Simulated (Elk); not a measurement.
## Run report: TlI, band-structure calculation (part 2 of 2)

TlI (Pm-3m, 2 atoms in the cell); DFT, PBE, all-electron APW+lo, speed of light scaled, Dirac cores, scalar-relativistic bands with second-variational spin-orbit coupling (Elk 11.2.3 (patched build)); R·Gmax 7.5, 8×8×8 k-mesh. The structure derives from an entry of the Crystallography Open Database. It belongs to a series of runs on one base structure; here: speed of light scaled by 1.3.

Geometry of the input (Å; fractional positions):
```
4.1980  0.0000  0.0000
0.0000  4.1980  0.0000
0.0000  0.0000  4.1980
Tl 0.0000  0.0000  0.0000
I  0.5000  0.5000  0.5000
```

### INFO.OUT, continued
```
Energies :
 Fermi                       :     0.28533863024070E-02
 sum of occupied eigenvalues :     -16337.896588845
 electron kinetic            :      28549.442084421
 core electron kinetic       :      28134.209283725
 Coulomb                     :     -54721.001048482
 Coulomb potential           :     -44157.676936673
 nuclear-nuclear             :     -2109.5804321173
 electron-nuclear            :     -61099.230701336
 Hartree                     :      8487.8100849714
 Madelung                    :     -32642.162580146
 xc potential                :     -729.66173659229
 xc effective B-field        :    -0.28345772698390E-08
 external B-field            :      0.0000000000000
 exchange                    :     -541.12816406422
 correlation                 :     -7.8556985606086
 electron entropic           :    -0.51142424643377E-06
 total energy                :     -26720.542827197
 (external B-field energy excluded from total)

Charges :
 core                        :    98.00000000
 valence                     :    36.00000000
 interstitial                :    2.727557070
 muffin-tins (core leakage)
  species : 1 (Tl)
   atom 1                    :    79.60527475     (  0.1377734770E-04)
  species : 2 (I)
   atom 1                    :    51.66716818     (  0.4457070663E-04)
 total in muffin-tins        :    131.2724429
 total calculated charge     :    134.0000486
 total charge                :    134.0000000
 error                       :   0.4860746515E-04

Moments :
 interstitial                :   0.5320975675E-25 -0.4652271415E-25  0.1694278273E-24
 muffin-tins
  species : 1 (Tl)
   atom 1                    :  -0.4798182565E-22  0.4181039808E-22  0.4461727470E-22
  species : 2 (I)
   atom 1                    :   0.4263271740E-23  0.7268301753E-22  0.2199259896E-22
 total in muffin-tins        :  -0.4371855391E-22  0.1144934156E-21  0.6660987366E-22
 total moment                :  -0.4366534415E-22  0.1144468929E-21  0.6677930149E-22

RMS change in Kohn-Sham potential (target) :   0.9000594221E-01 (  0.1000000000E-05)
Absolute change in total energy (target)   :   0.6436160112     (  0.1000000000E-04)

[... loops left out ...]

┌──────────────────┐
│ Loop number : 16 │
└──────────────────┘

Energies :
 Fermi                       :     0.12624755141811
 sum of occupied eigenvalues :     -16322.227302920
 electron kinetic            :      28550.707812943
 core electron kinetic       :      28133.918055494
 Coulomb                     :     -54721.103575745
 Coulomb potential           :     -44154.483629241
 nuclear-nuclear             :     -2109.5804321173
 electron-nuclear            :     -61102.036562590
 Hartree                     :      8490.5134189624
 Madelung                    :     -32643.861761125
 xc potential                :     -718.45148661979
 xc effective B-field        :    -0.21329793619307E-08
 external B-field            :      0.0000000000000
 exchange                    :     -541.16863110157
 correlation                 :     -7.8563231319242
 electron entropic           :    -0.73116126022596E-06
 total energy                :     -26719.420717767
 (external B-field energy excluded from total)

Charges :
 core                        :    98.00000000
 valence                     :    36.00000000
 interstitial                :    2.707172721
 muffin-tins (core leakage)
  species : 1 (Tl)
   atom 1                    :    79.71047910     (  0.1336849473E-04)
  species : 2 (I)
   atom 1                    :    51.58234818     (  0.4476988137E-04)
 total in muffin-tins        :    131.2928273
 total calculated charge     :    134.0000209
 total charge                :    134.0000000
 error                       :   0.2090695006E-04

Moments :
 interstitial                :  -0.1919639373E-22 -0.6672237736E-24 -0.2465195703E-24
 muffin-tins
  species : 1 (Tl)
   atom 1                    :   0.9590731903E-22 -0.2631699053E-22  0.5526896548E-22
  species : 2 (I)
   atom 1                    :   0.3903371345E-23  0.2194749576E-22  0.7096670509E-22
 total in muffin-tins        :   0.9981069037E-22 -0.4369494770E-23  0.1262356706E-21
 total moment                :   0.8061429665E-22 -0.5036718543E-23  0.1259891510E-21

RMS change in Kohn-Sham potential (target) :   0.1077411491E-07 (  0.1000000000E-05)
Absolute change in total energy (target)   :   0.5619676813E-05 (  0.1000000000E-04)

Convergence targets achieved

┌──────────────────┐
│ Loop number : 17 │
└──────────────────┘

Energies :
 Fermi                       :     0.12624754120973
 sum of occupied eigenvalues :     -16322.227304223
 electron kinetic            :      28550.707811957
 core electron kinetic       :      28133.918054905
 Coulomb                     :     -54721.103575694
 Coulomb potential           :     -44154.483629328
 nuclear-nuclear             :     -2109.5804321173
 electron-nuclear            :     -61102.036562556
 Hartree                     :      8490.5134189792
 Madelung                    :     -32643.861761030
 xc potential                :     -718.45148685034
 xc effective B-field        :    -0.21329791016008E-08
 external B-field            :      0.0000000000000
 exchange                    :     -541.16863110188
 correlation                 :     -7.8563231325518
 electron entropic           :    -0.73116108570598E-06
 total energy                :     -26719.420718703
 (external B-field energy excluded from total)

Charges :
 core                        :    98.00000000
 valence                     :    36.00000000
 interstitial                :    2.707172708
 muffin-tins (core leakage)
  species : 1 (Tl)
   atom 1                    :    79.71047910     (  0.1336849505E-04)
  species : 2 (I)
   atom 1                    :    51.58234819     (  0.4476987993E-04)
 total in muffin-tins        :    131.2928273
 total calculated charge     :    134.0000209
 total charge                :    134.0000000
 error                       :   0.2090693638E-04

Moments :
 interstitial                :  -0.7494197715E-23  0.2767131805E-23 -0.1811221593E-23
 muffin-tins
  species : 1 (Tl)
   atom 1                    :   0.7382337461E-22  0.9832586929E-23  0.4510072910E-22
  species : 2 (I)
   atom 1                    :   0.4869202430E-22 -0.2257405519E-22  0.3220450833E-22
 total in muffin-tins        :   0.1225153989E-21 -0.1274146826E-22  0.7730523743E-22
 total moment                :   0.1150212012E-21 -0.9974336459E-23  0.7549401584E-22

┌──────────────────────────────┐
│ Self-consistent loop stopped │
└──────────────────────────────┘

Wrote STATE.OUT
```

### File EVALCORE.OUT
```
Species :    1 (Tl), atom :    1
 n =  1, l =  0, k =  1 :   -2998.016346
 n =  2, l =  0, k =  1 :   -519.7439399
 n =  2, l =  1, k =  1 :   -499.4876046
 n =  2, l =  1, k =  2 :   -459.1325241
 n =  3, l =  0, k =  1 :   -123.4757423
 n =  3, l =  1, k =  1 :   -114.1321138
 n =  3, l =  1, k =  2 :   -105.2202335
 n =  3, l =  2, k =  2 :   -88.91830611
 n =  3, l =  2, k =  3 :   -86.80229526
 n =  4, l =  0, k =  1 :   -27.03730438
 n =  4, l =  1, k =  1 :   -22.98684220
 n =  4, l =  1, k =  2 :   -20.83674086
 n =  4, l =  2, k =  2 :   -13.85439325
 n =  4, l =  2, k =  3 :   -13.40644973
 n =  4, l =  3, k =  3 :   -4.222880774
 n =  4, l =  3, k =  4 :   -4.119887828
 n =  5, l =  0, k =  1 :   -4.045480991

Species :    2 (I), atom :    1
 n =  1, l =  0, k =  1 :   -1190.320647
 n =  2, l =  0, k =  1 :   -181.6528163
 n =  2, l =  1, k =  1 :   -170.5281246
 n =  2, l =  1, k =  2 :   -164.2828996
 n =  3, l =  0, k =  1 :   -36.36566268
 n =  3, l =  1, k =  1 :   -31.73342751
 n =  3, l =  1, k =  2 :   -30.56201734
 n =  3, l =  2, k =  2 :   -22.21427180
 n =  3, l =  2, k =  3 :   -21.95709487
 n =  4, l =  0, k =  1 :   -6.085146602
 n =  4, l =  1, k =  1 :   -4.467383809
 n =  4, l =  1, k =  2 :   -4.239639294
```

### File EFG.OUT
```
(electric field gradient tensor is in Cartesian coordinates)


Species :    1 (Tl), atom :    1

 EFG tensor :
  0.3510785432E-16 -0.5269203977E-17  0.7682621221E-16
 -0.5269203977E-17 -0.8903321841E-16  0.2303968314E-16
  0.7682621221E-16  0.2303968314E-16  0.5392536409E-16
 trace :  -0.1121661600E-29
 eigenvalues :
 -0.9577398036E-16 -0.2704682769E-16  0.1228208080E-15


Species :    2 (I), atom :    1

 EFG tensor :
 -0.1737479775E-15  0.5715517887E-16 -0.1324545225E-15
  0.5715517887E-16  0.3829767484E-16  0.2416958732E-16
 -0.1324545225E-15  0.2416958732E-16  0.1354503026E-15
 trace :  -0.6902532921E-30
 eigenvalues :
 -0.2367041762E-15  0.5221313043E-16  0.1844910457E-15
```

### File LINENGY.OUT
```
Species : 1 (Tl), atom : 1
 APW functions :
  l = 0, energy derivative = 0 :   0.1500000000
  l = 1, energy derivative = 0 :   0.1500000000
  l = 2, energy derivative = 0 :   0.1500000000
  l = 3, energy derivative = 0 :   0.1500000000
  l = 4, energy derivative = 0 :   0.1500000000
  l = 5, energy derivative = 0 :   0.1500000000
  l = 6, energy derivative = 0 :   0.1500000000
  l = 7, energy derivative = 0 :   0.1500000000
  l = 8, energy derivative = 0 :   0.1500000000
 local-orbital functions :
  l.o. = 1, l = 0, energy derivative = 0 :   0.1500000000
  l.o. = 1, l = 0, energy derivative = 1 :   0.1500000000
  l.o. = 2, l = 1, energy derivative = 0 :   0.1500000000
  l.o. = 2, l = 1, energy derivative = 1 :   0.1500000000
  l.o. = 3, l = 2, energy derivative = 0 :   0.1500000000
  l.o. = 3, l = 2, energy derivative = 1 :   0.1500000000
  l.o. = 4, l = 1, energy derivative = 0 :   0.1500000000
  l.o. = 4, l = 1, energy derivative = 0 :   -2.422900525
  l.o. = 5, l = 2, energy derivative = 0 :   0.1500000000
  l.o. = 5, l = 2, energy derivative = 0 :  -0.3214686250

Species : 2 (I), atom : 1
 APW functions :
  l = 0, energy derivative = 0 :   0.1500000000
  l = 1, energy derivative = 0 :   0.1500000000
  l = 2, energy derivative = 0 :   0.1500000000
  l = 3, energy derivative = 0 :   0.1500000000
  l = 4, energy derivative = 0 :   0.1500000000
  l = 5, energy derivative = 0 :   0.1500000000
  l = 6, energy derivative = 0 :   0.1500000000
  l = 7, energy derivative = 0 :   0.1500000000
  l = 8, energy derivative = 0 :   0.1500000000
 local-orbital functions :
  l.o. = 1, l = 0, energy derivative = 0 :   0.1500000000
  l.o. = 1, l = 0, energy derivative = 1 :   0.1500000000
  l.o. = 2, l = 1, energy derivative = 0 :   0.1500000000
  l.o. = 2, l = 1, energy derivative = 1 :   0.1500000000
  l.o. = 3, l = 2, energy derivative = 0 :   0.1500000000
  l.o. = 3, l = 2, energy derivative = 1 :   0.1500000000
  l.o. = 4, l = 2, energy derivative = 0 :   0.1500000000
  l.o. = 4, l = 2, energy derivative = 0 :   -1.552422238
  l.o. = 5, l = 0, energy derivative = 0 :   0.1500000000
  l.o. = 5, l = 0, energy derivative = 0 :  -0.2351918056
```

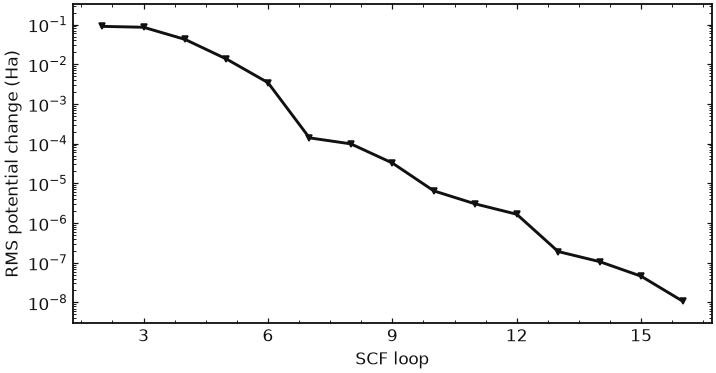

*Convergence of the self-consistent field: RMS potential change against the SCF loop.*

The residual falls at every step.

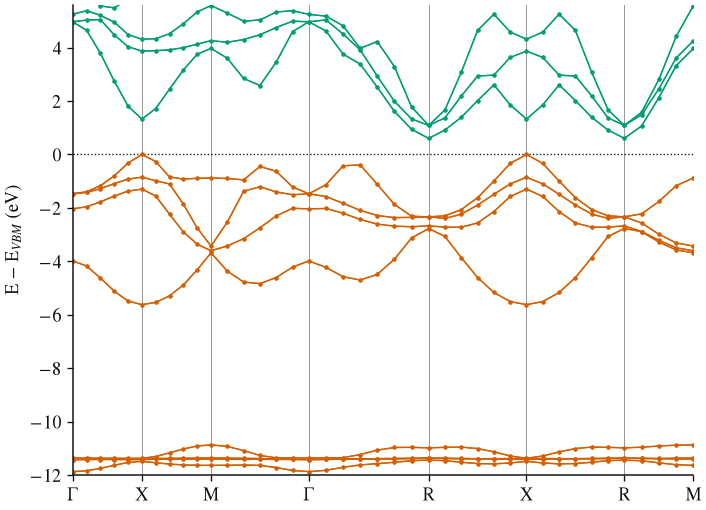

*Band structure along Γ–X–M–Γ–R–X–R–M, with energies from the valence-band top.*

There is a gap of 0.60 eV on this path, indirect, from X to R.

### Key numbers

- outcome: converged
- space group (tolerance 0.01 Å): Pm-3m (221)
- total energy: −26719.420719 hartree
- Fermi energy: 0.126248 hartree
- electronic character: gap of 0.60 eV
- hardware: 1 thread of Arm Neoverse V1, 24 GiB of memory available, shared host
- wall time: 72 s
- peak memory: 0.1 GiB

### Remarks

Warnings of the run: spin-orbit splittings by the second variation are low, by 9 per cent in xenon's p shell and 22 in radon's: local-orbitals by j (lorbdm 7 and 8, zora) mend levels alone.
